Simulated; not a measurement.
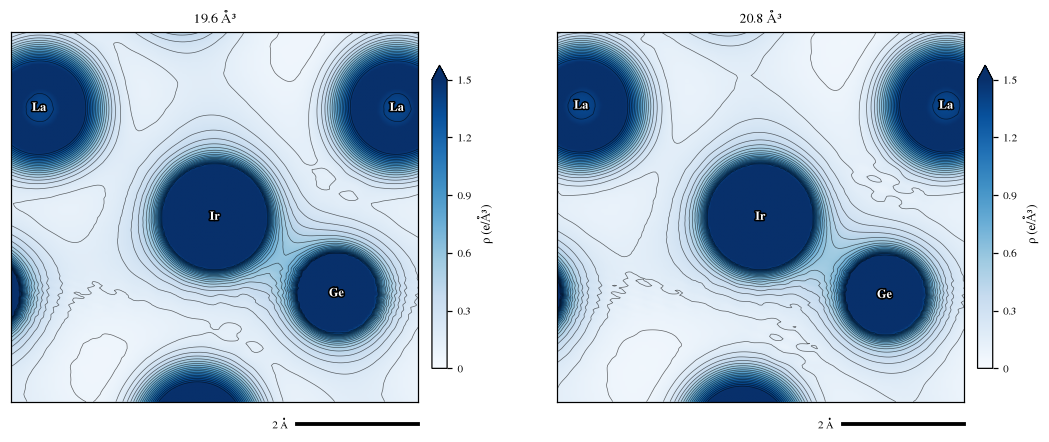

LaGe3Ir. The valence electron density of cells scaled evenly to different volumes (given per atom above each panel), on the (11̄0) plane of each (indices in the axes of the cell below), at one length scale and on one colour scale.

A structure from a database of computed crystals, not necessarily the ambient phase.

Computed with an electronic-structure code, Kohn-Sham DFT of a periodic cell, PBEsol, built-in PAW.

The largest cell:

```yaml
crystal:
  lattice:
    - [-2.25288, 2.25288, 5.11824]
    - [2.25288, -2.25288, 5.11824]
    - [2.25288, 2.25288, -5.11824]
  atoms:
    - { symbol: Ir, position: [0.23877, 0.23877, 0.00000] }
    - { symbol: La, position: [0.57853, 0.57853, 0.00000] }
    - { symbol: Ge, position: [0.00049, 0.00049, 0.00000] }
    - { symbol: Ge, position: [0.84263, 0.34263, 0.50000] }
    - { symbol: Ge, position: [0.34263, 0.84263, 0.50000] }
```

| volume (Å³/atom) | Ge–Ir contact in the plane (Å) | ρ at its midpoint (e/Å³) | pressure (GPa) | 
| --- | --- | --- | --- |
| 19.58 | 2.391 | 0.639 | 0.0 | 
| 19.98 | 2.407 | ? | ? | 
| 20.78 | 2.439 | 0.588 | −6.4 | 

Q: Estimate the missing row, and compare with the calculation.

A: Over the known rows ln ρ falls by 1.73 per Å of Ge–Ir distance (the line through the two), which gives 0.622 e/Å³ at 2.407 Å; the calculation gives 0.623 e/Å³. For the pressure, a straight line in volume between the neighbouring rows gives −2.1 GPa; the calculation gives −2.4.

Wall times with 5 atoms in the input: PBEsol single point (2 runs), 31 to 33 s each; PBEsol band structure, 90 s. They ran on 2 threads of Arm Neoverse N1. Launch command: `dft run input.yaml --threads 2 --pin off --max-ram 5632MiB --backend cpu --events-out ev --progress --plain --runs-dir out`. Each time covers all that its run computed. The hosts were shared with other jobs. The program was a development build.
